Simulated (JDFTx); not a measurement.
# C: 7 runs along one coordinate

System: C (Fd-3m, 2 atoms in the cell).
Method: Kohn-Sham DFT of a periodic cell, LDA, PseudoDojo-SR-LDA-0.4.1-standard, no spin polarisation (JDFTx 1.7.0 (patched build)).

The 7 runs differ only in the geometry, by an even scaling of the cell at fixed fractional positions. The structure derives from an entry of the Crystallography Open Database.

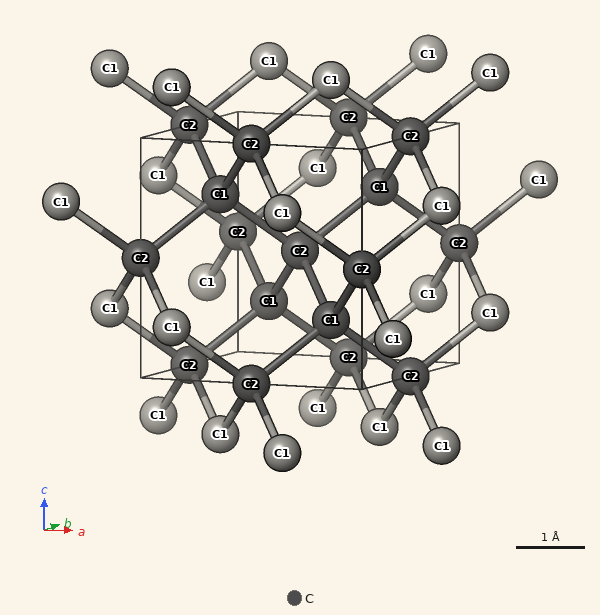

Figure 1. The structure of run 4 (ball-and-stick view of the cell 4 times as large as that of the calculation, set on its symmetry axes, seen slightly off an axis; neighbours outside the cell are drawn fainter; atoms are numbered from 1 in the order of the input). An atom can appear more than once, as a periodic image.

## Input of run 4
```
lattice \
    0.0000000000     3.3700808789     3.3700808789 \
    3.3700808789     0.0000000000     3.3700808789 \
    3.3700808789     3.3700808789     0.0000000000
coords-type Lattice
ion C      0.7500000000     0.7500000000     0.7500000000 1
ion C      0.5000000000     0.5000000000     0.5000000000 1

ion-species pseudo/C.upf
elec-cutoff 41 328
elec-ex-corr lda-PW
kpoint-folding 13 13 13
elec-smearing Fermi 0.0018374661
elec-n-bands 9
electronic-SCF nIterations 100 energyDiffThreshold 1e-09
electronic-minimize nIterations 30 energyDiffThreshold 1e-7
forces-output-coords Cartesian

dump-name run.$VAR
dump End Ecomponents EigStats BandEigs Kpoints Forces Stress
```

Command:
```bash
jdftx -c 1 -i C.in -o C.out
```

Run 2 differs from it as follows:
```diff
-    0.0000000000     3.3700808789     3.3700808789 \
-    3.3700808789     0.0000000000     3.3700808789 \
-    3.3700808789     3.3700808789     0.0000000000
+    0.0000000000     3.3245336620     3.3245336620 \
+    3.3245336620     0.0000000000     3.3245336620 \
+    3.3245336620     3.3245336620     0.0000000000
```

## Results, with one run withheld

```tsv
run	volume per atom (Å³)	free energy per atom, from the lowest run given (meV)	pressure (GPa)	gap on the mesh (eV)
1	5.332	11.29	18.36	4.31
2	5.445	?	?	?
3	5.558	0.00	−2.22	4.20
4	5.672	4.62	−11.13	4.15
5	5.785	15.26	−19.23	4.10
6	5.899	31.37	−26.59	4.06
7	6.012	52.46	−33.29	4.01
```

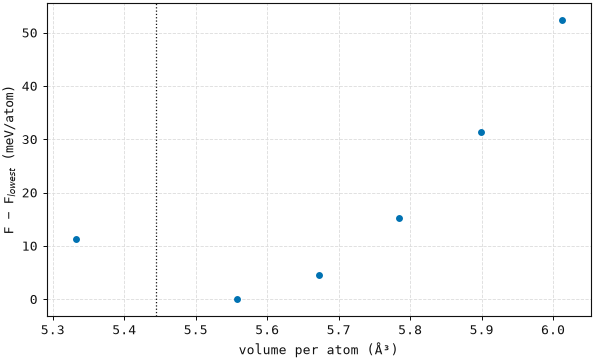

Figure 2. Free energy per atom of the runs given; the dotted line marks run 2.

Estimate the energy of run 2 from the others.

A cubic polynomial in V^(−2/3) (the Birch–Murnaghan form), fitted to the 6 runs given, misses them by at most 0.04 meV per atom. With x = V^(−2/3) − 0.31331 Å⁻², it reads F = 6.891 − 2238.7 x + 1.7901e+05 x² − 1.0304e+05 x³ (meV per atom). At run 2 it gives 2.03 meV per atom, and the run itself gives 2.01. The slope of the fit gives a pressure −dF/dV of 7.83 GPa there, and the run prints 7.58 GPa. The two needn't agree exactly: the fit is approximate, and the printed stress is taken on a finite basis. The fit has its minimum at 5.535 Å³ per atom, where V d²F/dV² gives 465 GPa: the bulk modulus at this level, since symmetry fixes the shape and the positions. The gap on the mesh goes, without turning, from 4.31 eV in run 1 to 4.01 eV in run 7; run 2 has 4.25 eV. These are gaps of this functional on this mesh, which can miss the band edges; they aren't the measured gap.

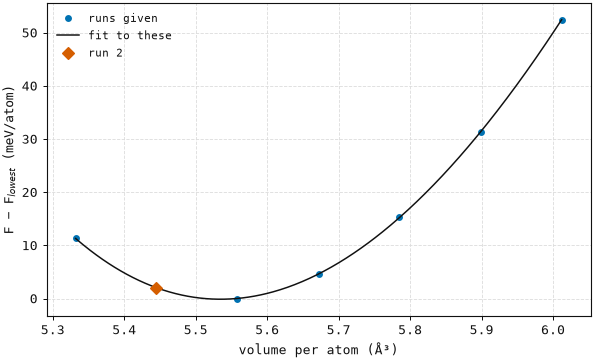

Figure 3. The fit and the withheld run.

## Some lines of the output (run 2)
```
[...]
elec-smearing Fermi 0.00183747
unit cell volume = 73.489
     Etot =      -11.5124050324809719
        F =      -11.5124050324809737
	HOMO-LUMO gap: +0.156296
	Optical gap  : +0.208589 at state 0 ( [ +0.000000 +0.000000 +0.000000 ] spin 0 )
```

Time and hardware: 7 timed runs behind this (LDA equation of state; inputs of 2 atoms) needed 8.5 to 8.9 s of wall time each (median 8.9 s), on one thread of AMD EPYC 9R45 (Zen 5). The hosts were shared with other jobs, which can slow a run.
